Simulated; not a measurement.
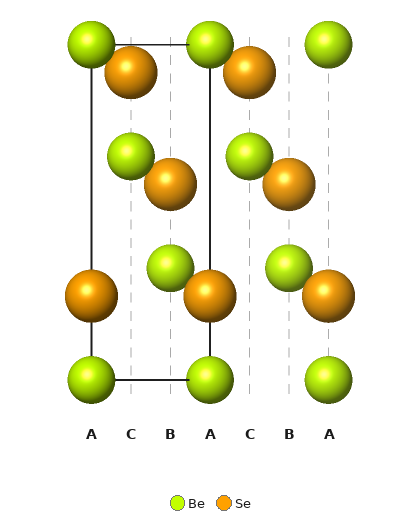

Projection along an edge of the hexagonal mesh, stacking direction [111] upwards. The dashed lines mark the three columns A (0, 0), B (1/3, 2/3) and C (2/3, 1/3). The box is the hexagonal cell of the face-centred cubic lattice. The sequence starts with the first layer at or above the cell's origin.

BeSe: the input geometry of an electronic-structure calculation (not necessarily at equilibrium).

Read off the stacking sequence over one period.

Answer. Be(A) – Se(A) – Be(B) – Se(B) – Be(C) – Se(C) (six layers in 8.95 Å).

How are the Se layers alone stacked?

Answer. Se layers alone: ABC, the cubic close-packed type.

Which positions between or in the Se layers do the other atoms fill?

Answer. Be: three tetrahedral sites, counted in one hexagonal cell.

What short polytype symbol fits?

Answer. Polytype symbol 3C, the symbol of a tetrahedral polytype (number of double layers in the repeat and lattice).

Cost: the calculation behind this (2 atoms in its input) took 13 s on one thread (processor not recorded). The program was a development build.
